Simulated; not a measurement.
# CoSi: single-point calculation

The run: single-point calculation of CoSi (P2₁3, 8 atoms in the cell). Method and program: DFT PBE, scalar-relativistic, plane waves, PAW, no spin polarisation.

The structure derives from an entry of the Crystallography Open Database. Figures and captions count atoms from 1; the log counts them from 0 in places.

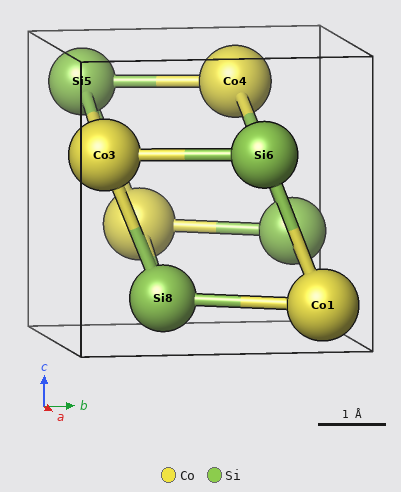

Figure 1. The structure (ball-and-stick view of the cell of the calculation, seen slightly off an axis; atoms are numbered from 1 in the order of the input).

**Results in brief**

```tsv
quantity	value
outcome	converged
space group (tolerance 0.01 Å)	P2₁3 (198)
electrons treated	84
free energy	−23052.6933 eV
Fermi energy	16.707 eV
gap on the k-point mesh	none (metallic)
pressure	−0.03 GPa
largest force (length of the vector)	0.002 eV/Å
hardware	2 threads of Intel Xeon @ 2.70GHz, 189 GiB of memory available, shared host
wall time	17 s (CPU time 32 s)
peak memory	0.46 GiB
```

**Remarks**

The run has no spin polarisation, so a magnetic state may lie lower.

**The input**
```yaml
crystal:
  lattice:
    - [4.4308490675, 0.0, 0.0]
    - [0.0, 4.4308490675, 0.0]
    - [0.0, 0.0, 4.4308490675]
  atoms:
    - { symbol: Co, position: [0.8549810878, 0.8549810878, 0.1450189122] }
    - { symbol: Co, position: [0.1450189122, 0.3549810878, 0.3549810878] }
    - { symbol: Co, position: [0.6450189122, 0.1450189122, 0.6450189122] }
    - { symbol: Co, position: [0.3549810878, 0.6450189122, 0.8549810878] }
    - { symbol: Si, position: [0.1568402896, 0.1568402896, 0.8431597104] }
    - { symbol: Si, position: [0.8431597104, 0.6568402896, 0.6568402896] }
    - { symbol: Si, position: [0.3431597104, 0.8431597104, 0.3431597104] }
    - { symbol: Si, position: [0.6568402896, 0.3431597104, 0.1568402896] }
basis:
  ecutwfc: 420
kpoints:
  mp_grid: { grid: [8, 8, 8] }
hamiltonian:
  xc: pbe
scf:
  occupations: { method: gaussian, width: 0.1 }
output:
  forces: true
  stress: true
  eigenvalues: true
  write_density: true
  write_potential: true
  elf: true
  volumetric_format: npy
```

Launched with:
```bash
dft run input.yaml --threads 2 --pin off --max-ram 5120MiB --backend cpu --events-out ev --progress --plain --runs-dir out
```

**Log**
```
Engine: dft, x86_64-unknown-linux-gnu
Pseudopotentials: kind: paw
Pseudopotential: Co, paw, valence charge 17, recommended cutoff 420 eV (normal), Co.paw
Pseudopotential: Si, paw, valence charge 4, recommended cutoff 420 eV (normal), Si.paw
Functional definition: PBE
  parameter kappa = 0.804
  parameter beta = 0.06672455060314922
  exchange = pbe_x(kappa = kappa, mu = beta*pi^2/3)
  correlation = pbe_c(beta = beta)
Crystal: 8 atoms, lattice volume = 86.988 Å³
Basis set: ecut = 420 eV, 1743 PW (Γ), exchange–correlation on 60×60×60 points (8 copies of the dense FFT grid, shifted against one another)
Bands: 51, of which v1, the nominal top of the filled ones, is band 42 counted from 1 (41 counted from 0)
Symmetry: 12 space group operations
Space group: P213 (ITA 198), of the structure as read, at distance tolerance 4.4e-5 Å
k-points: 45 of 512 (time reversal used)
Non-local potential: Co, projectors of the file, l = 0: 3, l = 1: 2, l = 2: 3, l = 3: 1
Non-local potential: Si, projectors of the file, l = 0: 2, l = 1: 2, l = 2: 2
PAW form: soft (Blöchl's): semilocal exchange-correlation on the pseudo side does not see the compensation charge
PAW one-centre angular grid: Co, 590 points (default); XC on 64 Gauss nodes
PAW one-centre angular grid: Si, 110 points (default); XC on 64 Gauss nodes
Initial density: superposition of atomic densities (neutral atoms: chi_scale 0, normalization atom), corrected by the library's trained network
Initial wavefunctions: pseudopotential atomic-orbital guess
Functional: x = pbe(κ = 0.804, μ = 0.2195149727645171), c = pbe(β = 0.06672455060314922)
SCF iter   1: F=—  HF=-23052.695898 eV  |F-HF|=—  |Δ(HF+E_count)|=         —  Δρ=7.02e-3  dr2=9.05e-3  ethr=1.77e-3  ⟨swp⟩=6.9  Hψ=8975  notcnv=0  defer=9
preconditioner: auto → Resta (q_TF=auto, 2.712 Å⁻¹)  ε∞=19.5  [insulator: Δε(μ)=0.139 eV  Ē_g=6.681 eV  σ=0.100 eV  W_gap=0.51  n_scr=26 (ndim 8)  ℏωp=28.7 eV  f_vac=0.000  D(μ)=1.26/eV (n_scr^D=6)  ε∞_Penn≈19.5]
SCF iter   2: F=—  HF=-23052.693228 eV  |F-HF|=—  |Δ(HF+E_count)|=   2.67e-3  Δρ=2.97e-3  dr2=2.06e-3  ethr=1.08e-5  ⟨swp⟩=2.0  Hψ=3700  notcnv=0  defer=10
SCF iter   3: F=—  HF=-23052.692993 eV  |F-HF|=—  |Δ(HF+E_count)|=   2.35e-4  Δρ=8.60e-4  dr2=2.53e-4  ethr=2.46e-6  ⟨swp⟩=2.1  Hψ=2966  notcnv=0  defer=10
SCF iter   4: F=—  HF=-23052.693006 eV  |F-HF|=—  |Δ(HF+E_count)|=   1.26e-5  Δρ=2.80e-4  dr2=2.79e-5  ethr=3.02e-7  ⟨swp⟩=2.2  Hψ=3111  notcnv=0  defer=10
SCF iter   5: F=—  HF=-23052.693258 eV  |F-HF|=—  |Δ(HF+E_count)|=   2.52e-4  Δρ=4.30e-5  dr2=1.14e-6  ethr=3.32e-8  ⟨swp⟩=2.1  Hψ=2935  notcnv=0  defer=10
SCF iter   6: F=-23052.693258 eV  HF=-23052.693258 eV  |F-HF|=4.33e-8  |Δ(HF+E_count)|=   1.47e-7  Δρ=1.07e-5  dr2=7.90e-8  ethr=1.19e-10  ⟨swp⟩=10.9  Hψ=16518  notcnv=0
SCF 1 converged in 6 iterations: F = -23052.693258 eV  dr2 = 7.90e-8
  greatest PAW one-centre occupation: 1.000 electrons in one spin orbital (limit 2), on the Co atom at site 3 (counted from 0), in its partial waves of l = 1
```

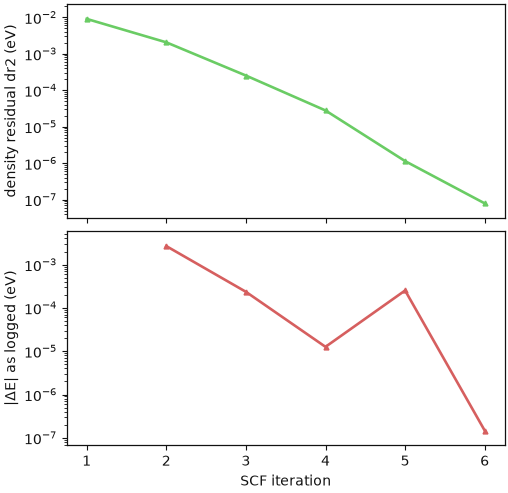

Figure 2. Convergence of the self-consistent field: density residual dr2 and size of the energy change against the SCF iteration. The residual falls at every step.

```
SCF converged after 6 iterations
Free energy (F): -23052.693258 eV
Harris-Foulkes:  -23052.693258 eV  (|F-HF|=4.33e-8)
Internal energy: -23052.686484 eV  (E = F + TS)
E sigma→0 (E₀):  -23052.689871 eV
Entropy (-TS):   -0.006773 eV (-0.847 meV/atom)
Fermi energy:    16.707440 eV
--- Per-component energies (eV) ---
  E_band       = -946.191518
  E_kinetic    = 2010.699428
  E_local      = -14209.060628  (includes V_loc(G=0)·N_el)
  E_nonlocal   = 1921.060931
  E_hartree    = 6167.394787
  E_xc         = -869.674282
  E_vxc        = -1025.576371  (∫ρ·V_xc dr)
  E_paw        = -8118.540751  (= ΣΔE_a)
  E_vpaw       = -1978.136261  (= ΣTr[D̂ρ^β])
  E_aug_tail   = 0.000354  (compensation charges beyond the density's cutoff)
  E_ewald      = -9954.566323
  E_smearing   = -0.006773  (= −TS)
  E_closure    = -0.000000  (closes the sum)
  Σ components = -23052.693258   (vs F -23052.693258, Δ=0.00e0)
--- Forces (eV/Å), atoms counted from 1 ---
  atom   1  Co     0.00029788     0.00029788    -0.00029788
  atom   2  Co    -0.00029788     0.00029788     0.00029788
  atom   3  Co    -0.00029788    -0.00029788    -0.00029788
  atom   4  Co     0.00029788    -0.00029788     0.00029788
  atom   5  Si    -0.00098823    -0.00098823     0.00098823
  atom   6  Si     0.00098823    -0.00098823    -0.00098823
  atom   7  Si     0.00098823     0.00098823     0.00098823
  atom   8  Si    -0.00098823     0.00098823    -0.00098823
  max |Σ_I F_I| component: 1.27e-16 eV/Å
--- Stress (GPa, compression-positive) ---
       -0.032926      -0.000000       0.000000
       -0.000000      -0.032926       0.000000
        0.000000       0.000000      -0.032926
  P = ⅓ Tr σ = -0.0329 GPa (-0.329 kbar)
--- Band table (eV; the first three rows and the last of 45) ---
  k-point 0: bands = ["-78.1341", "-78.1224", "-78.1224", "-78.1224", "-41.5136", "-41.5136", "-41.5136", "-41.4724", "-41.4454", "-41.4454", "-41.4454", "-41.4088", "-41.4088", "-41.3934", "-41.3934", "-41.3934", "2.9787", "8.4854", "8.4854", "8.4854", "11.1713", "11.1713", "11.1713", "12.9098", "12.9098", "12.9098", "13.5635", "13.6033", "13.6033", "13.9573", "13.9573", "13.9573", "14.3804", "14.3804", "14.3804", "15.7786", "15.7786", "15.7786", "15.9127", "15.9127", "16.6868", "16.6868", "16.6868", "19.1884", "19.1884", "19.1884", "19.6009", "19.6009", "20.2562", "20.2562", "20.2562"]
  k-point 1: bands = ["-78.1337", "-78.1238", "-78.1223", "-78.1215", "-41.5173", "-41.5141", "-41.5084", "-41.4735", "-41.4513", "-41.4468", "-41.4379", "-41.4084", "-41.4073", "-41.3949", "-41.3945", "-41.3926", "3.0954", "7.6913", "8.5597", "9.0544", "10.7376", "11.2413", "11.7648", "12.3109", "12.6549", "13.4452", "13.4705", "13.6267", "13.7882", "13.9178", "13.9580", "13.9685", "14.2926", "14.3623", "14.5905", "15.6512", "15.6687", "15.8848", "15.9170", "15.9442", "16.5027", "16.6405", "16.9820", "18.6975", "18.8405", "19.1388", "19.2264", "19.8678", "20.4365", "20.4686", "20.6703"]
  k-point 2: bands = ["-78.1327", "-78.1254", "-78.1220", "-78.1211", "-41.5194", "-41.5156", "-41.5021", "-41.4769", "-41.4552", "-41.4502", "-41.4294", "-41.4076", "-41.4038", "-41.3976", "-41.3968", "-41.3927", "3.4420", "6.7074", "8.7769", "9.5059", "10.5446", "11.3958", "11.7082", "12.2099", "12.4204", "13.1295", "13.6867", "13.6988", "13.8938", "13.9770", "14.0161", "14.0713", "14.2764", "14.4076", "14.7313", "15.3814", "15.6144", "15.8084", "15.9345", "16.0330", "16.3775", "16.5096", "17.4280", "18.3626", "18.3809", "18.6071", "19.1017", "20.1960", "20.6742", "20.7229", "21.3449"]
  k-point 44: bands = ["-78.1253", "-78.1253", "-78.1253", "-78.1253", "-41.5069", "-41.5069", "-41.5069", "-41.5069", "-41.4376", "-41.4376", "-41.4376", "-41.4376", "-41.3927", "-41.3927", "-41.3927", "-41.3927", "7.2288", "7.2288", "7.2288", "7.2288", "9.7155", "9.7155", "9.7155", "9.7155", "13.6550", "13.6550", "13.6550", "13.6550", "13.8653", "13.8653", "13.8653", "13.8653", "15.3583", "15.3583", "15.3583", "15.3583", "15.4691", "15.4691", "15.4691", "15.4691", "16.4725", "16.4725", "16.4725", "16.4725", "22.0734", "22.0734", "22.0734", "22.0734", "22.4483", "22.4483", "22.4483"]
```

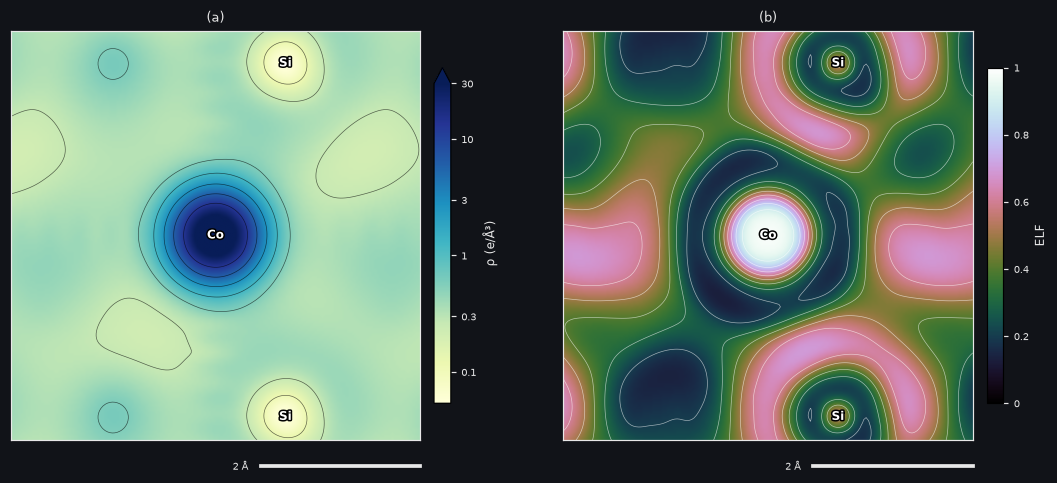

Figure 3. (a) valence pseudo-density; (b) electron localisation function on the (100) plane of the conventional cell. The plane passes through Co and Si nuclei. Co–Si (2.34 Å): ρ is about 0.47 e/Å³ halfway; the ELF is about 0.45 at the midpoint. Co–Si (2.43 Å): the density is about 0.41 e/Å³ at the midpoint; the ELF is about 0.50 at the midpoint. Away from the nuclei the density in this plane falls to 0.21 e/Å³ at its lowest. The strong features right at Co lie inside the PAW spheres (semicore, d or f shells) and say nothing about bonding. The plotted fields are those of the smooth pseudo-waves, so they aren't physical inside the PAW spheres.

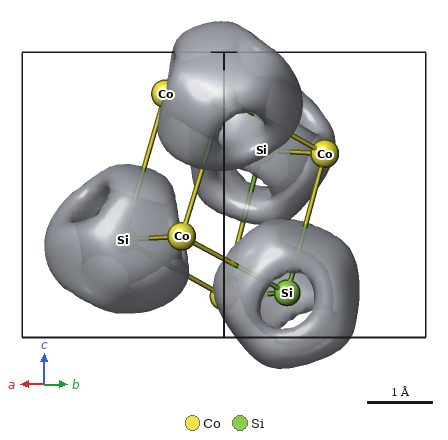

Figure 4. Isosurface of the ELF at 0.55 (grey), seen along [110]. Only the valence region is drawn (cores and ρ < 0.01 e/Å³ removed). Sticks mark near contacts. The outline is the cell set on symmetry axes. Along the contacts the grid gives the following. Co–Si (2.32 Å): the ELF is about 0.45 at the midpoint. Co–Si (2.43 Å): the ELF is about 0.50 at the midpoint.
